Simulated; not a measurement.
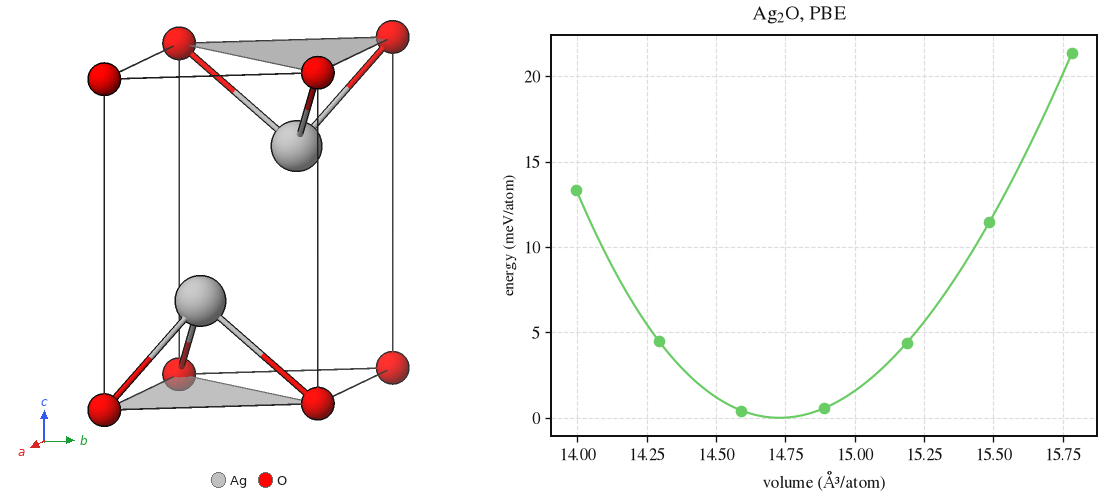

The plot gives the computed energy against volume for Ag₂O, space group P-3m1 (No. 164). The conventional cell is drawn beside the plot.

Starting cell:
```yaml
crystal:
  lattice:
    - [3.21547, 0.00000, 0.00000]
    - [-1.60773, 2.78468, 0.00000]
    - [0.00000, 0.00000, 4.98855]
  atoms:
    - { symbol: Ag, position: [0.33333, 0.66667, 0.71262] }
    - { symbol: Ag, position: [0.66667, 0.33333, 0.28738] }
    - { symbol: O, position: [0.00000, 0.00000, 0.00000] }
```

Calculation: all-electron LAPW DFT, no spin polarisation; energies at scaled volumes of the given cell, shape and fractions fixed, counted from the fit's minimum, third-order Birch-Murnaghan fit. Level: PBE.

k mesh 10×10×6; occupations Fermi–Dirac; smearing width 0.05 eV; potentials all electron LAPW, scalar relativistic; program settings basis error eV/atom 0.001.

From this curve and the settings, what does the calculation give for the pressure at the same points?

The pressure falls from 6.17 GPa at volume 14.00 Å³/atom to −6.02 GPa at 15.78 Å³/atom, and changes sign near 14.73 Å³/atom.

```json
{"volume (Å³/atom)": "14.00", "pressure (GPa)": "6.17"}
{"volume (Å³/atom)": "14.29", "pressure (GPa)": "3.43"}
{"volume (Å³/atom)": "14.59", "pressure (GPa)": "1.01"}
{"volume (Å³/atom)": "14.89", "pressure (GPa)": "-1.11"}
{"volume (Å³/atom)": "15.19", "pressure (GPa)": "-2.97"}
{"volume (Å³/atom)": "15.48", "pressure (GPa)": "-4.60"}
{"volume (Å³/atom)": "15.78", "pressure (GPa)": "-6.02"}
```

Caveats: shape and atomic fractions are frozen while scaling, which makes layered, chain and framework solids too stiff.

Run time: the PBE equation of state behind this (3 atoms in its input) needed 2.2 min (wall time) on 2 threads of Arm Neoverse V1. The host was shared with other jobs. The program was a development build.
